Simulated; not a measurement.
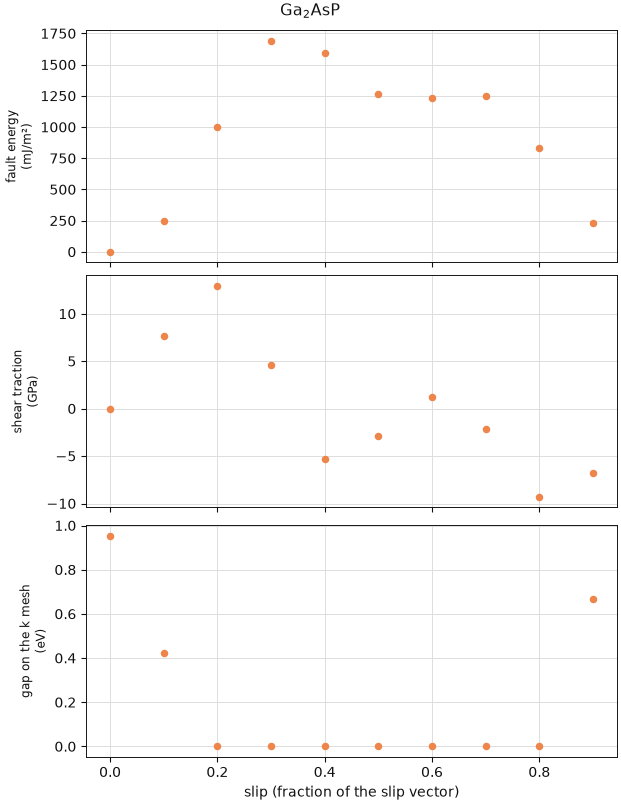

The figure shows the fault energy, shear traction and gap on the k mesh against slip for Ga₂AsP, space group R3m (No. 160).

Starting cell:
```yaml
crystal:
  lattice:
    - [0.00000, 2.26446, -6.40863]
    - [-3.92216, 0.00000, 0.00000]
    - [1.96108, 10.19007, 0.00000]
  atoms:
    - { symbol: Ga, position: [0.00749, 0.33250, 0.45745] }
    - { symbol: Ga, position: [0.00749, 0.99917, 0.79079] }
    - { symbol: Ga, position: [0.00749, 0.66583, 0.12412] }
    - { symbol: Ga, position: [0.49226, 0.16753, 0.12750] }
    - { symbol: Ga, position: [0.49226, 0.83419, 0.46084] }
    - { symbol: Ga, position: [0.49226, 0.50086, 0.79417] }
    - { symbol: P, position: [0.12467, 0.20837, 0.20919] }
    - { symbol: P, position: [0.12467, 0.87504, 0.54252] }
    - { symbol: P, position: [0.12467, 0.54170, 0.87586] }
    - { symbol: As, position: [0.62558, 0.04160, 0.87565] }
    - { symbol: As, position: [0.62558, 0.70827, 0.20899] }
    - { symbol: As, position: [0.62558, 0.37494, 0.54232] }
```

How it was computed, with an electronic-structure code: rigid slide of a crystal across a plane by tilting cell vector c, one fault a cell, unrelaxed, by plane-wave density functional theory with PAW datasets, free energies less that of the undisturbed cell; scalar-relativistic. Level: PBEsol, no spin polarisation.

```
          setting                                       value
      wave cutoff                                      420 eV
           k mesh                                       4×7×3
      occupations                                    Gaussian
   smearing width                                     0.05 eV
          k shift                      (0, 0, 0) (mesh steps)
            start                                     relaxed
height of the cut               0 (fraction of cell vector c)
      slip vector  (1, 0) (multiples of cell vectors a and b)
```

Tabulate the plotted points.

| slip (fraction of the slip vector) | fault energy (mJ/m²) | shear traction (GPa) | gap on the k mesh (eV) |
| --- | --- | --- | --- |
| 0.0 | 0.0 | 0.01 | 0.955 |
| 0.1 | 250.7 | 7.68 | 0.423 |
| 0.2 | 999.0 | 12.94 | 0.000 |
| 0.3 | 1690.7 | 4.62 | 0.000 |
| 0.4 | 1593.0 | −5.31 | 0.000 |
| 0.5 | 1269.1 | −2.93 | 0.000 |
| 0.6 | 1230.0 | 1.18 | 0.000 |
| 0.7 | 1247.9 | −2.12 | 0.000 |
| 0.8 | 833.4 | −9.30 | 0.000 |
| 0.9 | 227.6 | −6.75 | 0.666 |

Limits of the calculation: gap closes along the scan on a mesh chosen for the insulator; odd k mesh can miss points on the zone edge.

Time and hardware: 10 of the runs behind this (PBEsol single point; inputs of 12 atoms) took 21 to 32 s of wall time each (median 22 s), on 2 threads of Intel Xeon 6975P-C (Granite Rapids). Launch command: `dft run input.yaml --threads 2 --pin off --max-ram 5120MiB --backend cpu --events-out ev --progress --plain --runs-dir out`. The hosts were shared with other jobs. The program was a development build.
